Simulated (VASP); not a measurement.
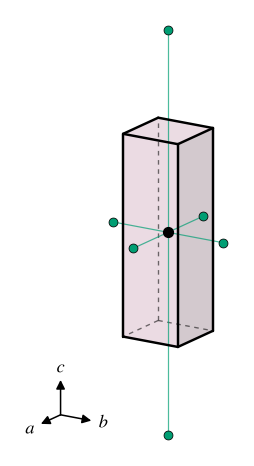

For GeS2, a cell listed in the Materials Project, as set up for an electronic-structure calculation: the Wigner–Seitz cell of the crystal's lattice, with lines to the lattice points that define its faces. Geometry calculated from the standardised cell; symmetry tolerance 0.002 Å.

a = 3.487 Å, b = 3.487 Å, c = 11.380 Å, α = 90.00°, β = 90.00°, γ = 90.00°; space group No. 137, P4_2/nmc, origin choice 1.

> What is the cell's combinatorial type?

A parallelepiped: 6 faces (6 with 4 edges), 12 edges, 8 vertices. Its volume is that of the primitive cell, 138.4 Å³.

> Which lattice vectors do the faces bisect?

```csv
example,length (Å),faces,edges of each,area (Å²)
a,3.49,4,4,39.7
c,11.38,2,4,12.2
```

The PBE single point behind this (6 atoms in its input) took 2.3 min on one MPI rank of Intel Xeon Platinum 8488C (Sapphire Rapids). The command was `mpirun -np 1 vasp_std > vasp.out`. The host was shared with other jobs, which can slow a run.
